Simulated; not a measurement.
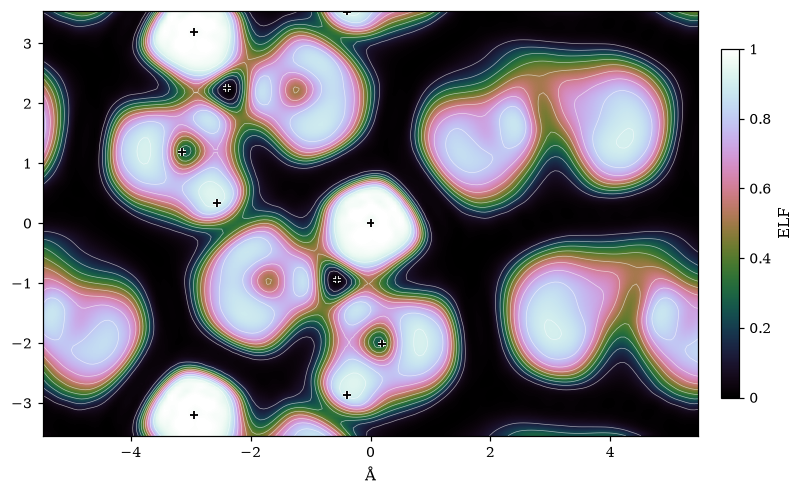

The ELF on a plane through atoms (crosses mark nuclei in the plane).

These are results of DFT PBE+D3(BJ), scalar-relativistic, plane waves, PAW, not measurements.

Candidates:
A. Te2Mo (slab), a = 3.50 Å, b = 3.50 Å, c = 33.27 Å, α = 90.00°, β = 90.00°, γ = 120.00°. Computed without spin polarisation.
B. H2CO2, a = 10.24 Å, b = 3.56 Å, c = 5.31 Å, α = 90.00°, β = 90.00°, γ = 90.00°. Space group Pna2₁; a structure from a database of computed crystals, not necessarily the ambient phase; changed on purpose from its base cell (volume × 0.94, shape and atoms relaxed).

### Which system is this?

Candidate B: H2CO2 on the (011̄) plane of the conventional cell, which holds H, C and O. O–H (1.04 Å): the ELF climbs to about 0.95 towards the hydrogen, as it does in any bond to H; a covalent bond by its length. C–H (1.10 Å): the ELF is about 1 at the midpoint (a covalent bond by its length).

Timing: of two timed runs behind this (inputs of 3 to 20 atoms), the shorter took 25 s of wall time and the longer 60 s, on 1 to 8 threads of Arm Neoverse V1 or Arm Neoverse V2. For example: PBE+D3(BJ) fixed-volume relaxation, 60 s on 8 threads. The hosts were shared with other jobs. The program was a development build.
